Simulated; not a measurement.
This input was run:

```yaml
crystal:
  lattice:
    - [3.93597051, 0.0, 0.0]
    - [0.0, 3.93597051, 0.0]
    - [0.0, 0.0, 3.93597051]
  atoms:
    - { symbol: Rb, position: [0.0, 0.0, 0.0] }
    - { symbol: Cl, position: [0.5, 0.5, 0.5] }
hamiltonian:
  xc: blyp
  pseudopotentials: { kind: paw }
kpoints:
  mp_grid: { grid: [7, 7, 7] }
  band_path:
    path:
      - [[0.0, 0.0, 0.0], [0.0, 0.5, 0.0], [0.5, 0.5, 0.0], [0.0, 0.0, 0.0], [0.5, 0.5, 0.5], [0.0, 0.5, 0.0]]
      - [[0.5, 0.5, 0.0], [0.5, 0.5, 0.5]]
    npoints: 14
scf:
  occupations: { method: fermi_dirac, width: 0.05 }
  n_extra_bands: 6
output:
  forces: true
  stress: true
  eigenvalues: true
  fatbands: true
  write_density: true
  write_potential: true
  elf: true
  volumetric_format: npy
```

System: CsCl-type RbCl, space group Pm-3m, 2 atoms in the cell.

Method: BLYP, built-in PAW, no spin polarisation, no spin-orbit coupling, 7×7×7 k mesh, 420 eV cutoff.

What does the calculation give for the electronic structure? The path is Γ–X–M–Γ–R–X|M–R.

The bands leave a gap. The gap along this path is 5.00 eV and indirect, from the valence-band top at M to the conduction-band bottom at Γ; the smallest direct gap is 5.09 eV, at Γ. At Γ the top valence band lies only 0.09 eV lower. The top valence level at M is a single band, not degenerate (spin aside). The direct gaps are 6.22 eV at M, 5.09 eV at Γ and 7.79 eV at X.

The PAW data sets were made with another functional. LDA, GGA and most meta-GGA functionals understate gaps. The usual form of RbCl is rocksalt.

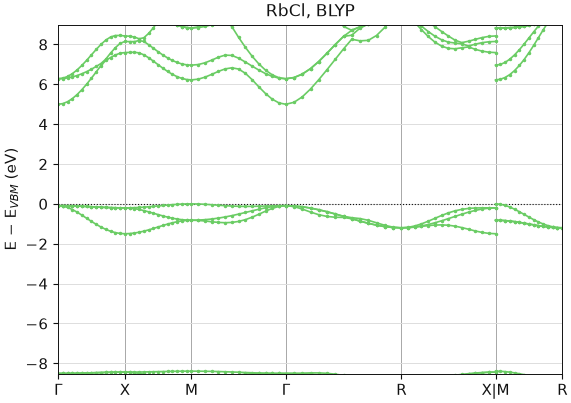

Band structure. Energies are counted from the top of the valence band.

Run time: the BLYP band structure behind this (2 atoms in its input) took 1.6 s on 2 threads of Arm Neoverse V2, with a peak memory of 0.29 GiB. Command: `dft run input.yaml --threads 2 --pin off --max-ram 5632MiB --backend cpu --events-out ev --progress --plain --runs-dir out`. The host was shared, and the program was a development build.
